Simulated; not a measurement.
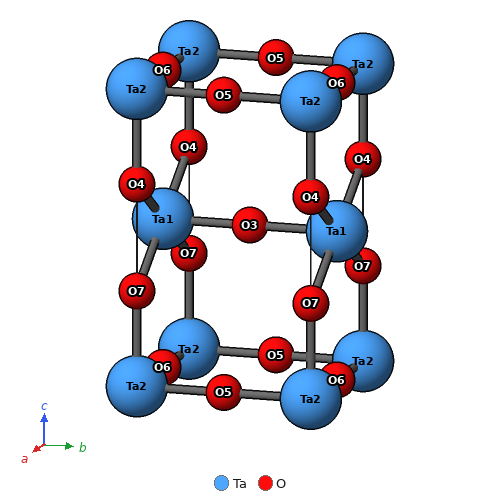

The system is Ta2O5 (Pmmm, No. 47; 7 atoms in the cell); the picture shows the reference structure. The cell is strained homogeneously, by one strain along x and y and another along z, with fractional coordinates fixed (x along [1 0 0], z along [0 0 1] of the conventional cell). The first coordinate is: strain along x and y; the second: strain along z. The grid has 5 × 5 points. Points are written as (first, second). All energies are given in meV/atom relative to the lowest grid point. These are results of DFT r2SCAN, scalar-relativistic, plane waves, PAW, not measurements. Settings: cutoff 500 eV, k-mesh 8×8×4 in the order of the run's cell vectors, gaussian smearing 0.05 eV, no spin polarisation.

Its coordinates:

```xyz
7
Lattice="3.6657 0.0000 0.0000 0.0000 3.8573 0.0000 0.0000 0.0000 6.4562" Properties=species:S:1:pos:R:3 pbc="T T T"
Ta    1.8328    0.0000    3.2281
Ta    0.0000    0.0000    0.0000
O     1.8328    1.9287    3.2281
O     0.0000    0.0000    4.3881
O     0.0000    1.9287    0.0000
O     1.8328    0.0000    0.0000
O     0.0000    0.0000    2.0681
```

Range: strain along x and y from −5.0 to 5.0 %; strain along z from −5.0 to 5.0 %.

What landscape does the calculation give?

The lowest grid point is at (0.0 %, 0.0 %). No other kind of well shows on this grid. The highest grid point, (−5.0 %, −5.0 %), lies 272 meV/atom above the lowest. Round the minimum the valley is somewhat tilted: raising strain along x and y shifts the best value of strain along z downwards (coupling k₁₂/√(k₁₁k₂₂) about 0.2).

```
strain along z ↓, strain along x and y →  −5.0  −2.5  0.0  2.5  5.0
                                     5.0   192    58   28   79  195
                                     2.5   186    44    7   53  162
                                     0.0   195    45    0   38  140
                                    −2.5   222    62    9   38  133
                                    −5.0   272   101   37   57  143
```

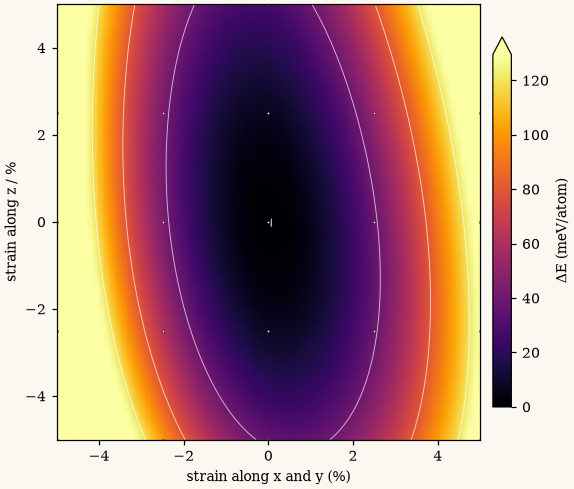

The picture shows a smooth colour map with a few white contour lines, dots at the grid points, one colour for all values above the top of the scale. Between grid points the surface is interpolated.
